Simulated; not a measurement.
Read the following structure.

```
Ge Se
1.0
     3.87674    0.00000    0.00000
     0.00000    4.42881    0.00000
     0.00000    0.00000   31.55813
Ge Se
2 2
Cartesian
  2.9076 2.7201 14.3895
  0.9692 0.5057 17.1686
  0.9692 0.0097 14.6321
  2.9076 2.2241 16.9260
```

What would you see if this were drawn?

Answer. Formula: GeSe. One cell contains 2 Ge, 2 Se, 4 atoms in all. Ge is coordinated by three Se in a trigonal pyramidal arrangement at 2.58 to 2.60 Å. Each Se has three Ge in a trigonal pyramidal arrangement at 2.58 to 2.60 Å. The bonds build GeSe layers parallel to (001).

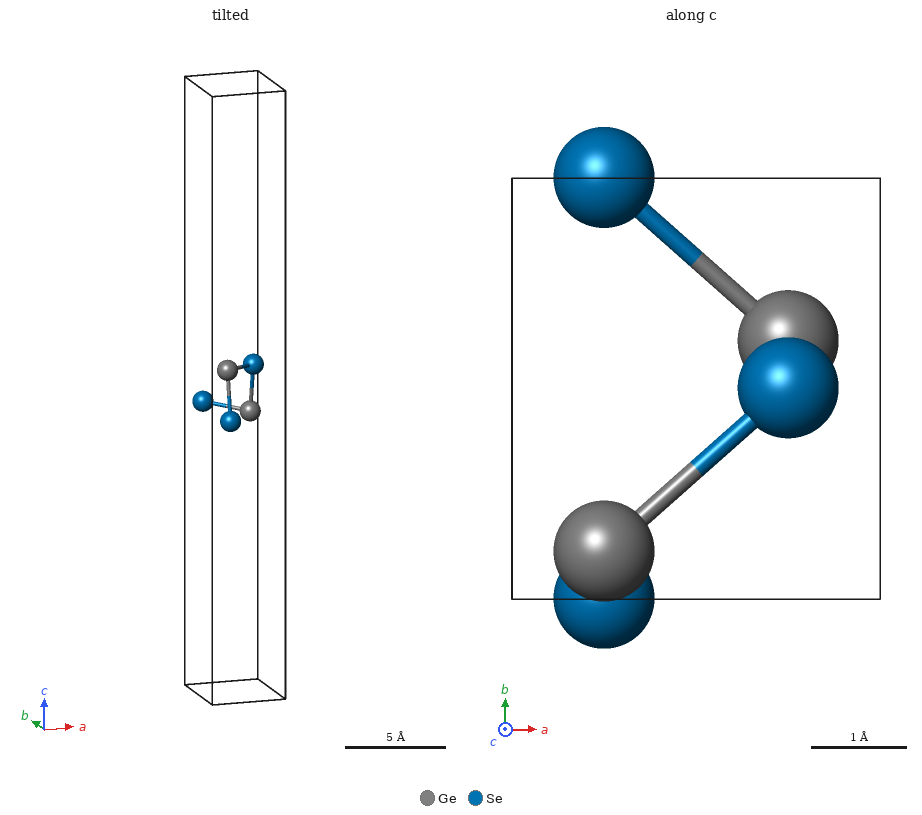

View slightly off an axis and along the c axis, drawn as a ball-and-stick model. One simulation cell is framed, with atoms on its boundary repeated. Colours: germanium grey, selenium blue.

The cell started as a structure as deposited in the Crystallography Open Database, from which a slab or single sheet was cut. Earlier steps of the study, as a rule a relaxation of our own, may have changed the cell and positions, so they can lie some per cent off the listed ones. It was the input of a calculation with the program.

A run of the PBE+D3(BJ) single point behind this (4 atoms in its input) took 3.9 s on 2 threads of AMD EPYC 9R45 (Zen 5), with a peak memory of 0.74 GiB. Command: `dft run input.yaml --threads 2 --pin off --max-ram 5120MiB --backend cpu --events-out ev --progress --plain --runs-dir out`. The host was shared with other jobs. The program was a development build.
